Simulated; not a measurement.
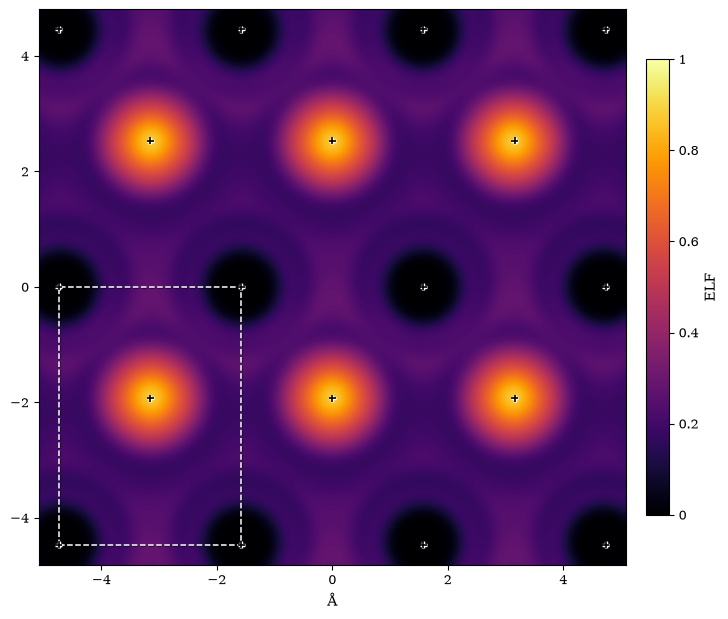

The electron localisation function on a plane through atoms (crosses mark nuclei in the plane).

All numbers below come from DFT PBEsol, scalar-relativistic, plane waves, PAW.

Candidates:
A. Y, a = 3.59 Å, b = 3.59 Å, c = 5.94 Å, α = 90.00°, β = 90.00°, γ = 120.00°. Space group P6₃/mmc; computed pressure about −2 GPa in this cell.
B. ZnAg, a = 3.16 Å, b = 4.46 Å, c = 4.46 Å, α = 90.00°, β = 90.00°, γ = 90.00°. Space group Amm2; changed on purpose from its base cell (atom 1 (Zn) moved by (-0.300, +0.000) A along [1 1 0] and z); not relaxed (largest force 1.2 eV/Å); computed without spin polarisation.

Which system is this?

Answer. Candidate B: ZnAg on the (010) plane of the conventional cell, which holds Zn and Ag. Zn–Ag (2.49 Å): the ELF is about 0.25 at the midpoint (no localised pair shows between them).

Of two timed runs behind this (PBEsol single point; inputs of 2 atoms), the shorter took 12 s of wall time and the longer 95 s, on one thread of Arm Neoverse N1 or Arm Neoverse V1. The hosts were shared, and the program was a development build.
